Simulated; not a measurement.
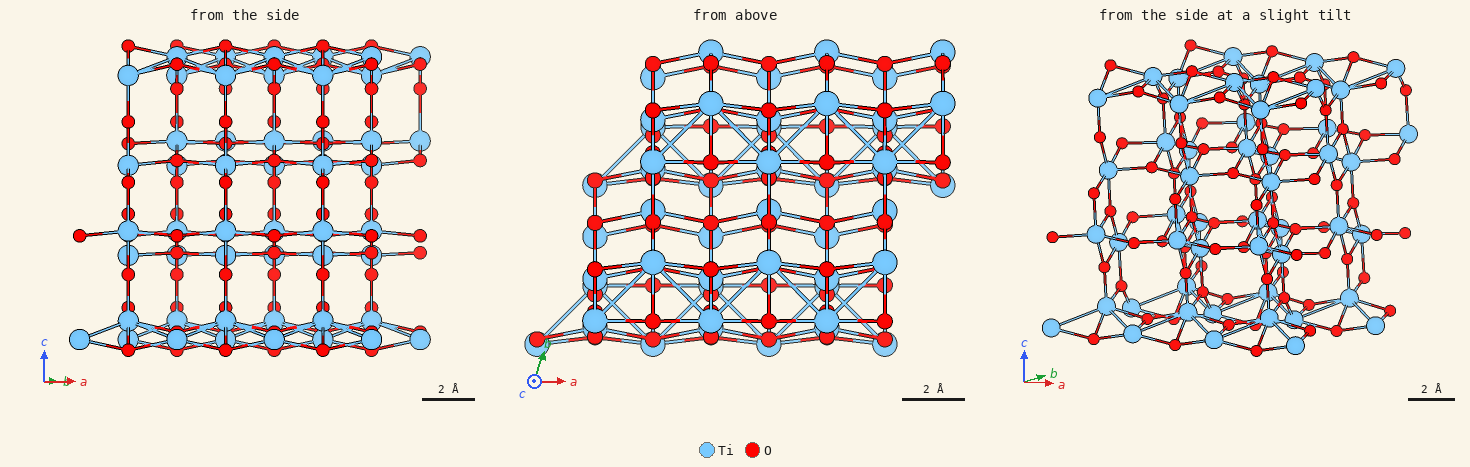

A ball-and-stick picture of a periodic slab, seen from the side, from above and from the side at a slight tilt. The surface normal points up in side views; the vacuum is left out. 3×2 cells are drawn in the plane, with atoms at the edges repeated.

The cell holds 8 Ti, 14 O. The slab was cut from bulk TiO2 (C2/c).

Q: What is the slab's thickness, atom centre to atom centre?

A: About 12 Å from the lowest to the highest atom.

Q: Which crystal face is exposed?

A: (1 1 0).

The structure was taken from a structure listed in the Materials Project, from which, or from its relaxed cell, a slab was cut. The atoms were relaxed in a fixed cell with DFT PBE, scalar-relativistic, plane waves, PAW.

The PBE relaxation behind this (22 atoms in its input) took 31 min of wall time on 2 threads of Intel Xeon at 2.5 GHz (Skylake/Cascade Lake), with a peak memory of 1.6 GiB. The host was shared, so the time is rough. The program was a development build.
